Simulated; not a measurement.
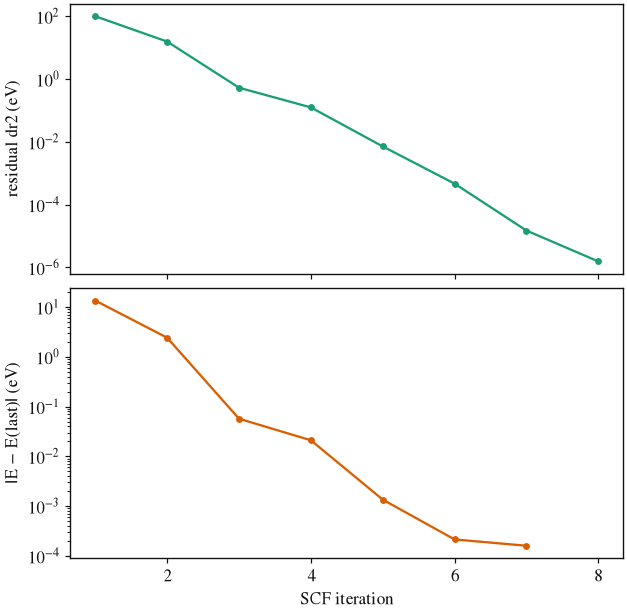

The plot shows the SCF iterations of a calculation: density residual dr2, distance of the Harris–Foulkes energy from its last value.

ZrMo$_{2}$ (6 atoms in the cell), run with an electronic-structure code.

```
crystal:
  lattice:
    - [0.0, 3.8043067894, 3.8043067894]
    - [3.8043067894, 0.0, 3.8043067894]
    - [3.8043067894, 3.8043067894, 0.0]
  atoms:
    - { symbol: Zr, position: [0.25, 0.25, 0.25] }
    - { symbol: Zr, position: [0.0, 0.0, 0.0] }
    - { symbol: Mo, position: [0.625, 0.125, 0.625] }
    - { symbol: Mo, position: [0.625, 0.625, 0.125] }
    - { symbol: Mo, position: [0.125, 0.625, 0.625] }
    - { symbol: Mo, position: [0.625, 0.625, 0.625] }
basis:
  ecutwfc: 420
  ecutrho_ratio: 12
kpoints:
  mp_grid: { grid: [8, 8, 8] }
hamiltonian:
  xc: pbe
  pseudopotentials: { kind: paw_fr }
scf:
  occupations: { method: gaussian, width: 0.1 }
output:
  forces: true
  eigenvalues: true
  stress: true
magnetization:
  noncollinear: true
  spin_orbit: true
```

Command:
```bash
dft run input.yaml --threads 1 --pin off --max-ram 2560MiB --backend cpu --events-out ev --progress --plain --runs-dir out
```

Did the calculation converge?

It was still iterating, at step 8, when the time limit ended it. The residual is still falling at the last step (down to 1.6 × 10⁻⁶).

Cost: the run behind this (6 atoms in its input) was stopped at its time limit after 60 s of wall time on one thread of Arm Neoverse V1, with a peak memory of 1.3 GiB. The host was shared with other jobs. The program was a development build.
